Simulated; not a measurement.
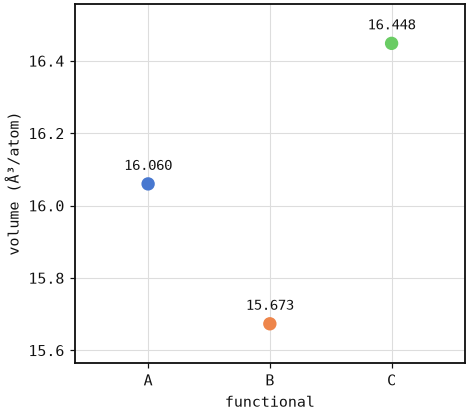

The picture above shows the volume by functional for W, space group Fm-3m (No. 225). The labels are replaced by letters. In alphabetical order the cases are: LDA; PBE; PBE+D3(BJ).

Structure:
```cif
data_structure
_symmetry_space_group_name_H-M 'P 1'
_symmetry_Int_Tables_number 1
_cell_length_a 2.8709
_cell_length_b 2.8709
_cell_length_c 2.8709
_cell_angle_alpha 60.000
_cell_angle_beta 60.000
_cell_angle_gamma 60.000
_cell_volume 16.73
loop_
_atom_site_label
_atom_site_type_symbol
_atom_site_fract_x
_atom_site_fract_y
_atom_site_fract_z
_atom_site_occupancy
W1 W 0.00000 0.00000 0.00000 1
```

Calculation: volume and cell lengths of one structure relaxed by several density functionals; plane waves with PAW datasets, Γ-centred k mesh. All runs: no spin polarisation.

```
       setting     value
   occupations  Gaussian
smearing width    0.1 eV
```

The space group named is that of the starting cell.

Which letter stands for which functional?

A: PBE+D3(BJ) (16.1 Å³/atom); B: LDA (15.7 Å³/atom); C: PBE (16.4 Å³/atom).

Wall-clock times, where recorded: PBE cell relaxation, 8.7 s; PBE+D3(BJ) cell relaxation, 10 s; LDA cell relaxation, 11 s. They ran on one thread of Arm Neoverse V2. This isn't a like-for-like benchmark. The hosts were shared, and the program was a development build.
